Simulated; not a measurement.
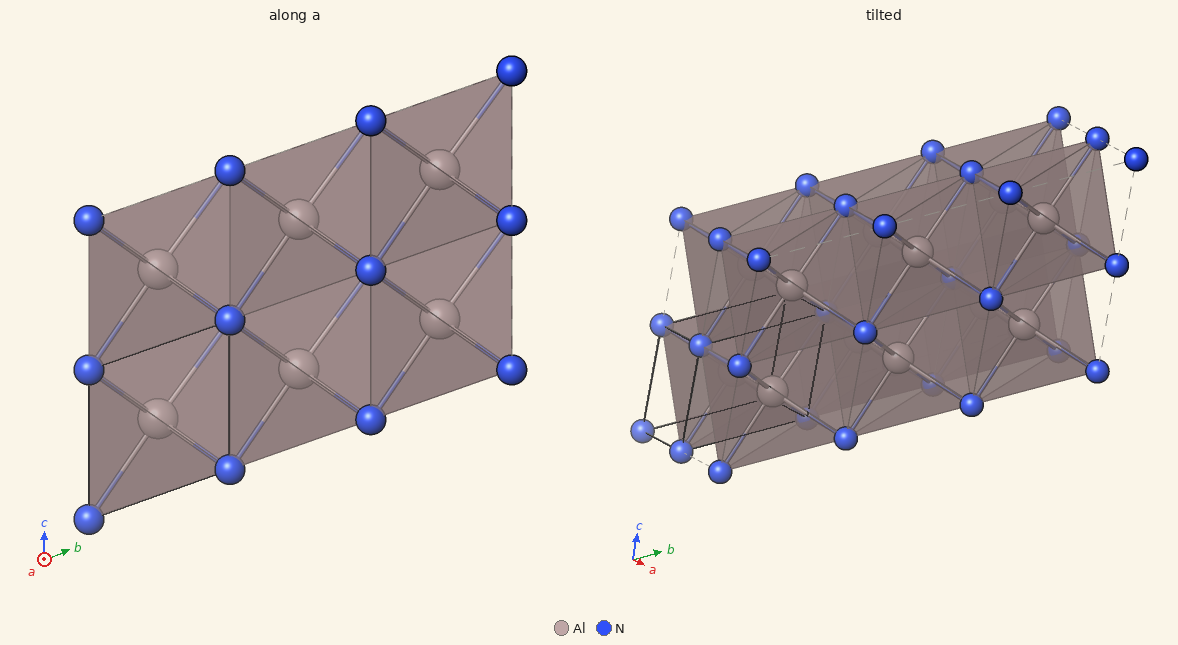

Structure drawing (polyhedral), viewed along the a axis and slightly off an axis. A block of 2×3×2 cells is shown, with one simulation cell in solid outline.

The program read this input:
```yaml
crystal:
  lattice:
    - [0.0, 2.034518, 2.034518]
    - [2.034518, 0.0, 2.034518]
    - [2.034518, 2.034518, 0.0]
  atoms:
    - { symbol: Al, position: [0.5110591305, 0.4889408695, 0.5110591305] }
    - { symbol: "N", position: [0.0, 0.0, 0.0] }
basis:
  ecutwfc: 420
kpoints:
  mp_grid: { grid: [10, 10, 10] }
hamiltonian:
  xc: pbesol
scf:
  occupations: { method: gaussian, width: 0.02 }
output:
  forces: true
  stress: true
  eigenvalues: true
```
Run as:
```sh
dft run input.yaml --threads 1 --pin off --max-ram 1331MiB --backend cpu --events-out ev --progress --plain --runs-dir out
```

The numbers come from DFT PBEsol, scalar-relativistic, plane waves, PAW, using cutoff 420 eV, a 10×10×10 grid in reciprocal space, Gaussian smearing of 0.02 eV, no spin polarisation.

Q: Is it conducting or gapped at this level?

A: An insulator at this level, with a gap of 4.37 eV on the k-mesh (the true edges may lie between mesh points, so the gap can be somewhat smaller).

Q: How far is the cell from zero pressure?

A: The computed pressure is -4.2 GPa (stretched: it would shrink).

Origin of the cell: a structure listed in the Materials Project. The cell was then strained or its atoms displaced on purpose. A calculation with the program used it as input.

At this level of theory the cell isn't at rest (stretched, at -4 GPa), so its distances can differ from those at equilibrium, the more so the softer the solid.

Time and hardware: the PBEsol single point behind this (2 atoms in its input) took 3.5 s on one thread (processor not recorded). The program was a development build.
